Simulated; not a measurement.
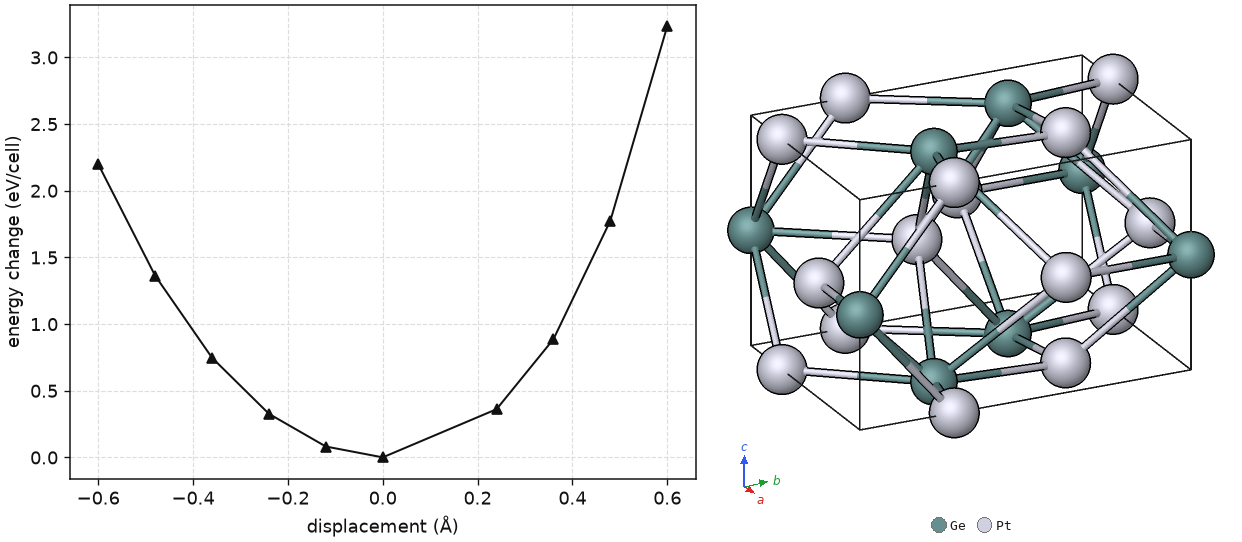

Plotted: energy change against displacement for GePt₂, space group P-62m (No. 189). The cell is drawn beside the plot.

Starting cell:
```
CELL_PARAMETERS angstrom
6.76073 0.00000 0.00000
-3.38036 5.85496 0.00000
0.00000 0.00000 3.45868
ATOMIC_POSITIONS crystal
Ge 0.66667 0.33333 0.00000
Ge 0.33333 0.66667 0.00000
Ge 0.00000 0.00000 0.50000
Pt 0.62294 0.00000 0.50000
Pt 0.37706 0.37706 0.50000
Pt 0.00000 0.62294 0.50000
Pt 0.00000 0.28491 0.00000
Pt 0.71509 0.71509 0.00000
Pt 0.28491 0.00000 0.00000
```

How it was computed, with an electronic-structure code: one atom of a crystal moved along a line, all else fixed, by plane-wave density functional theory with PAW datasets, free energies less that of the undisturbed cell, pressure positive in compression; scalar-relativistic. Level: PBEsol, no spin polarisation.

- wave cutoff: 420 eV
- k mesh: 6×6×12
- occupations: Gaussian
- smearing width: 0.15 eV
- k shift: (0, 0, 0) (mesh steps)
- start: relaxed
- moved atom: 3
- direction: (−1, 0, 0) (Cartesian unit vector)

From this curve and the settings, what does the calculation give for the force along the direction (sum over moved atoms) and pressure at the same points?

The force along the direction (sum over moved atoms) falls from 8.0 eV/Å at displacement −0.60 Å to −15.4 eV/Å at 0.60 Å, and changes sign near 0.00 Å. The pressure goes from 9.8 GPa at displacement −0.60 Å to 12.5 GPa at 0.60 Å, not monotonically, with a low of 0.0 GPa at 0.00 Å.

```
displacement (Å)  force along the direction (sum over moved atoms) (eV/Å)  pressure (GPa)
           -0.60                                                      8.0             9.8
           -0.48                                                      6.0             6.2
           -0.36                                                      4.3             3.5
           -0.24                                                      2.8             1.6
           -0.12                                                      1.4             0.4
            0.00                                                      0.0             0.0
            0.24                                                     -3.2             1.7
            0.36                                                     -5.7             3.9
            0.48                                                     -9.4             7.4
            0.60                                                    -15.4            12.5
```

Time and hardware: 10 of the runs behind this (PBEsol single point; inputs of 9 atoms) took 30 to 61 s of wall time each (median 41 s), on 2 threads of Intel Xeon at 2.7 GHz. Launch command: `dft run input.yaml --threads 2 --pin off --max-ram 5120MiB --backend cpu --events-out ev --progress --plain --runs-dir out`. The hosts were shared with other jobs. The program was a development build.
